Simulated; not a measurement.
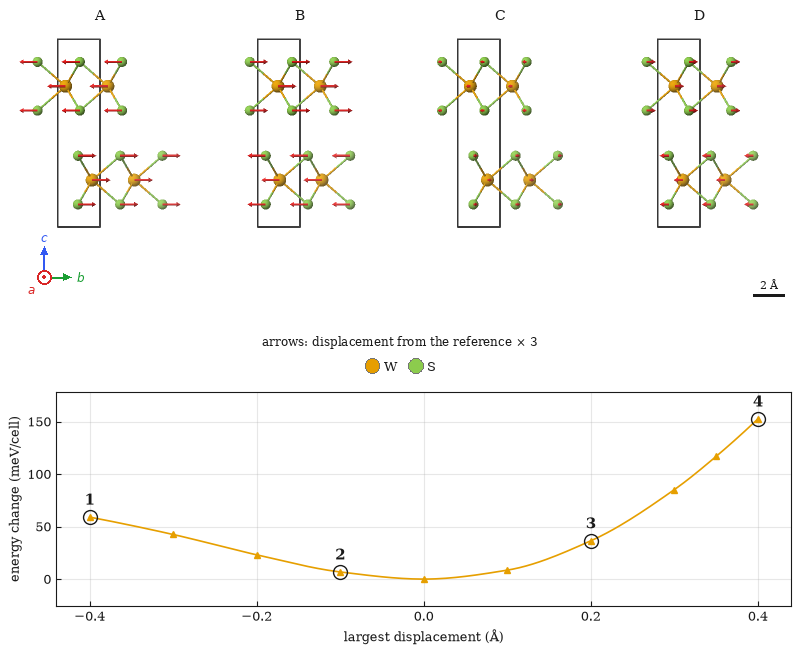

A scan of a crystal of WS₂ (P6_3/mmc): a normal mode at the zone centre (one arbitrary combination within a set of 2 degenerate modes) is frozen in with the cell fixed, the amplitude being the largest displacement of an atom. The frames are shuffled; the numbered points of the plot belong to them. Style: ball-and-stick. Shown: the cell of the calculation, repeated 2 × 2 × 1 with one cell outlined, along the a axis. Red arrows: displacements from the reference.

Computed with an electronic-structure code, DFT PBE+D3(BJ), scalar-relativistic, plane waves, PAW. (plane-wave cutoff 420 eV; k-point mesh 12 × 12 × 4; occupations gaussian; smearing width 0.05 eV; no spin polarisation). Energies (free energies at the smearing named) are counted from the relaxed crystal.

Question: Match the frames to the points.

Answer: Point 1 is frame A (the amplitude −0.40 Å, 59.1 meV/cell); 2 is frame C (the amplitude −0.10 Å, 6.8 meV/cell); 3 is frame D (the amplitude 0.20 Å, 36.5 meV/cell); 4 is frame B (the amplitude 0.40 Å, 152.5 meV/cell). The harmonic wavenumber of the mode is 29 cm⁻¹, a stable vibration. The lowest computed point lies at the amplitude 0.00 Å (0.0 meV/cell). The well is lopsided: at ±0.40 Å the energy is 2.6 times higher on the positive side.

Wall times, where recorded: PBE+D3(BJ) single point (10 runs, 6 atoms), 9 to 12 s each on 1 to 2 threads; PBE+D3(BJ) phonon run, 81 s on 2 threads. They ran on Arm Neoverse V2 or Intel Xeon Platinum 8259CL (Skylake/Cascade Lake). This isn't a like-for-like benchmark. The hosts were shared, and the program was a development build.
